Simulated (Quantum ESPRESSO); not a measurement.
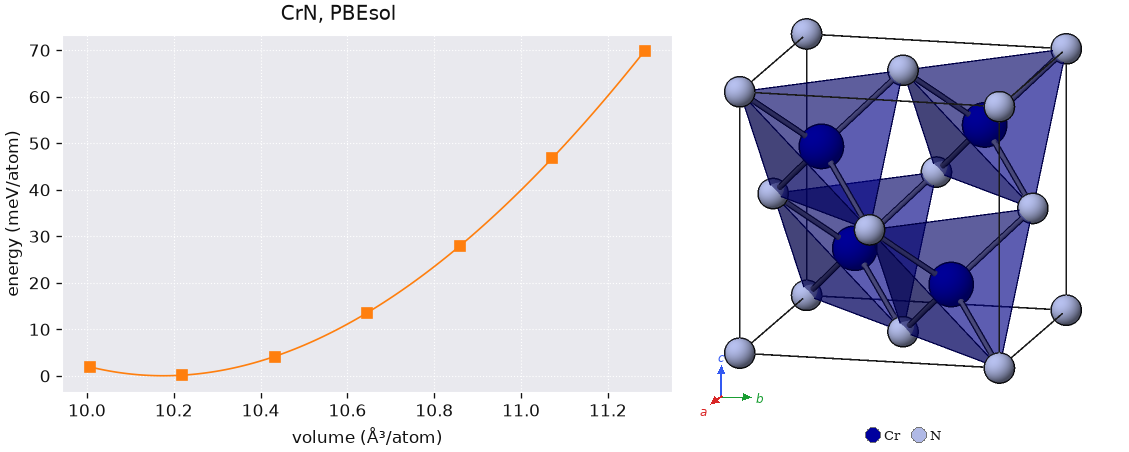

Plotted: energy against volume for CrN, space group F-43m (No. 216). The conventional cell is drawn beside the plot.

Structure:
```xyz
2
Lattice="0.0000 2.1999 2.1999 2.1999 0.0000 2.1999 2.1999 2.1999 0.0000" Properties=species:S:1:pos:R:3 pbc="T T T"
Cr    3.2998    3.2998    3.2998
N     0.0000    0.0000    0.0000
```

Computed with Quantum ESPRESSO 7.5: plane-wave DFT, collinear spins; energies at scaled volumes of the given cell, shape and fractions fixed, counted from the fit's minimum, third-order Birch-Murnaghan fit. Level: PBEsol, collinear spin.

```json
{"setting": "k mesh", "value": "10×10×10"}
{"setting": "occupations", "value": "Fermi–Dirac"}
{"setting": "smearing width", "value": "0.05 eV"}
{"setting": "potentials", "value": "GBRV 1.5 PBEsol"}
{"setting": "wave cutoff", "value": "612.3 eV"}
{"setting": "density cutoff", "value": "4898 eV"}
```

From this curve and the settings, what does the calculation give for the pressure and cell moment at the same points?

The pressure falls from 3.22 GPa at volume 10.01 Å³/atom to −18.78 GPa at 11.28 Å³/atom, and changes sign near 10.17 Å³/atom. The cell moment rises from 1.66 μB at volume 10.01 Å³/atom to 2.03 μB at 11.28 Å³/atom.

| volume (Å³/atom) | pressure (GPa) | cell moment (μB) |
| --- | --- | --- |
| 10.01 | 3.22 | 1.66 |
| 10.22 | −0.99 | 1.77 |
| 10.43 | −5.13 | 1.85 |
| 10.65 | −9.16 | 1.90 |
| 10.86 | −12.77 | 1.94 |
| 11.07 | −15.94 | 1.99 |
| 11.28 | −18.78 | 2.03 |

Time and hardware: the PBEsol equation of state behind this (2 atoms in its input) took 92 s of wall time on 2 MPI ranks of Intel Xeon Platinum 8259CL (Skylake/Cascade Lake). The command was `OMP_NUM_THREADS=1 mpirun -n 2 pw.x -nk 2 -in pw.in > pw.out`. The host was shared with other jobs.
